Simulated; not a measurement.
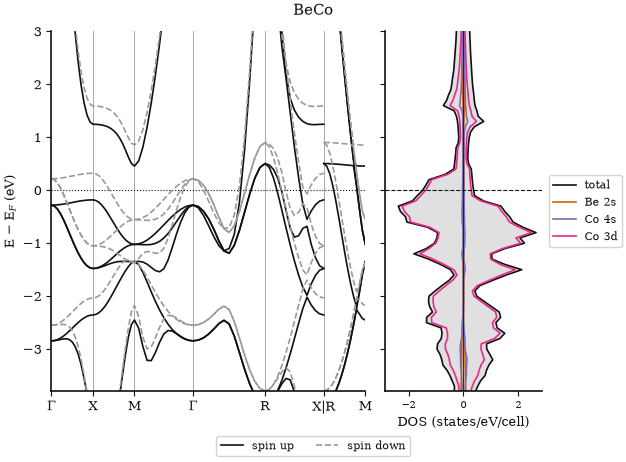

Band structure and density of states of BeCo, space group Pm-3m (No. 221), 2 atoms in the cell. Level of theory: DFT PBE, scalar-relativistic, plane waves, PAW, spin-polarised, 16×16×16 k mesh, 420 eV cutoff. Energies are counted from the Fermi level. The partial curves are projected on Löwdin-orthogonalised atomic shells. Spin-down states are drawn negative.

A metal: 3 spin-up and 3 spin-down bands cross the Fermi level along this path. Bands cross the Fermi level on every line of the path. At M the nearest levels lie 0.56 eV below and 0.46 eV above the Fermi level. The density of states at the Fermi level isn't well fixed here: it changes fast, and within 0.3 eV it runs from 0.97 to 3.7 per eV and cell.

Timing: a run of the calculation behind this (2 atoms in its input, 2 SCF iterations) took 25 s of wall time on one thread of Arm Neoverse V1. The host was shared, so the time is rough. The program was a development build.
